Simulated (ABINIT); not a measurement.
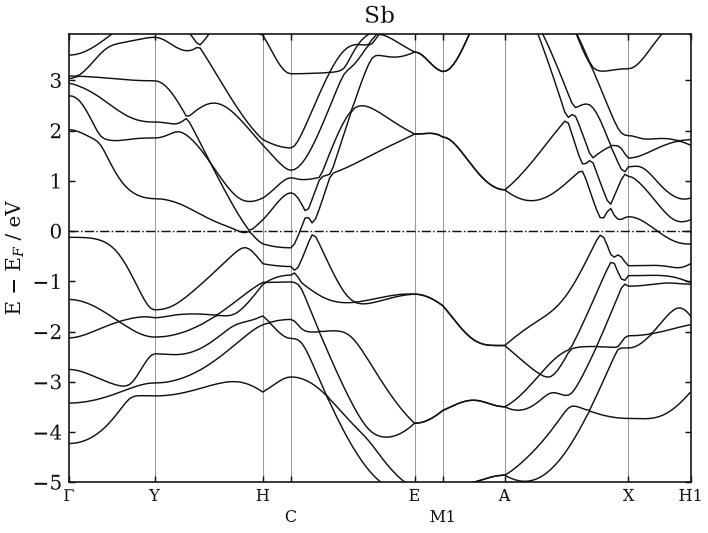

Band structure. Energies are counted from the Fermi level. The path runs straight from each named point to the next.

Structure: Sb, space group P2_1/m, 4 atoms in the cell; a = 4.53 Å, b = 4.42 Å, c = 6.50 Å, α = 90.00°, β = 101.72°, γ = 90.00°.

Method: PBEsol, JTH PAW PBE v2.0, no spin polarisation, no spin-orbit coupling, 6×6×4 k mesh, 435 eV cutoff, Fermi-Dirac smearing of 0.05 eV (ABINIT 10.8.3 (patched build)).

Metal, semiconductor or insulator?

A metal: bands cross the Fermi level along this path.

Which levels at H1 lie nearest to the Fermi level?

At H1 the nearest levels lie 0.25 eV below and 0.23 eV above the Fermi level.

The PAW data sets were made with another functional. Spin-orbit coupling is left out, which matters for Sb. The k mesh is thin for a metal, so its Fermi level is uncertain. This isn't the form of Sb at room conditions, which is rhombohedral. Bands are joined in order of energy, so crossings between the computed points show as kinks or gaps. In reduced coordinates of the cell that was run, Y is (0, 0, 0.5), H is (−0.448, 0, 0.631), C is (−0.5, 0, 0.5), E is (−0.5, 0.5, 0.5), M1 is (−0.552, 0.5, 0.369), A is (−0.5, 0.5, 0), X is (−0.5, 0, 0) and H1 is (−0.552, 0, 0.369).

Run time: the PBEsol band structure behind this (4 atoms in its input) took 2.8 min on 4 MPI ranks of Arm Neoverse V1. The command was `mpirun --bind-to none -np 4 abinit run.abi > log 2>&1`. The host was shared with other jobs, which can slow a run.
